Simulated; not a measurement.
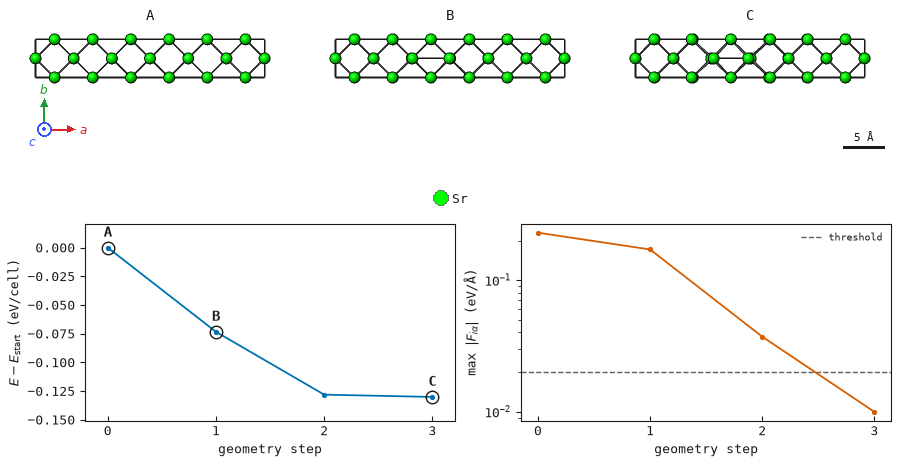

Frames of a constrained relaxation of a slab of composition Sr (cut from the Im-3m phase), marked on the history of the run. The picture is a ball-and-stick view of the cell of the calculation, outlined in the plane, without the vacuum (origin shifted), seen along the c axis.

Case: stripe of 2 of 6 rows, two steps. 12 atoms are held fixed.

Computed with DFT PBEsol, scalar-relativistic, plane waves, PAW. Set-up: plane-wave cutoff 420 eV; k-point mesh 2 × 8 × 1; occupations gaussian; smearing width 0.1 eV; no spin polarisation; dipole correction; atoms relaxed in a fixed cell; force threshold 0.02 eV/Å; at most 45 steps.

What happens along the run?

Answer. The largest moves, 0.24 Å, are those of Sr atoms. The lattice vectors keep their values. Among the contacts that change: Sr–Sr 4.674 → 4.225 Å, Sr–Sr 4.674 → 4.452 Å, Sr–Sr 4.048 → 4.217 Å, Sr–Sr 4.674 → 4.534 Å. Among the angles between lasting bonds that change: Sr–Sr–Sr 180.0° → 173.4°, Sr–Sr–Sr 109.5° → 104.4°, Sr–Sr–Sr 70.5° → 67.4°. Over 3 geometry steps the energy falls by 0.130 eV per cell of the calculation. The largest force component left free by the constraints goes from 0.23 to 0.01 eV/Å. The run took 13 min on 4 threads of Arm Neoverse V1 (shared host), peak memory 7.8 GiB. From step 0 to 1: Sr atoms move most (0.07 Å), energy −73.4 meV per cell of the calculation. From step 1 to 3: Sr atoms move most (0.18 Å), energy −56.7 meV per cell of the calculation.
